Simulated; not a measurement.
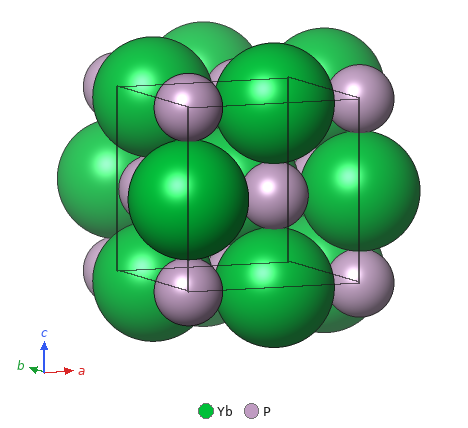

We look at a space-filling model of the crystal slightly off an axis. The wireframe shows the conventional unit cell. Cell: a = 5.702 Å, b = 5.702 Å, c = 5.702 Å, α = 90.00°, β = 90.00°, γ = 90.00°.

It has the composition YbP. The space group is Fm-3m (No. 225); the lattice is face-centred cubic. The arrangement is known as rock salt (NaCl type). The cell comprises 4 formula units: 4 Yb, 4 P. The neighbours of Yb are six P in an octahedral arrangement at about 2.9 Å. P is coordinated by six Yb in an octahedral arrangement at about 2.9 Å.

The starting point was a structure listed in the Materials Project. The cell was then strained or its atoms displaced on purpose. It was the input of a calculation with the program.

At this level of theory the cell isn't at rest (stretched, at -6 GPa), so its distances can differ from those at equilibrium, the more so the softer the solid.

The run behind this (2 atoms in its input) needed 5.5 s (wall time) on one thread (processor not recorded). The program was a development build.
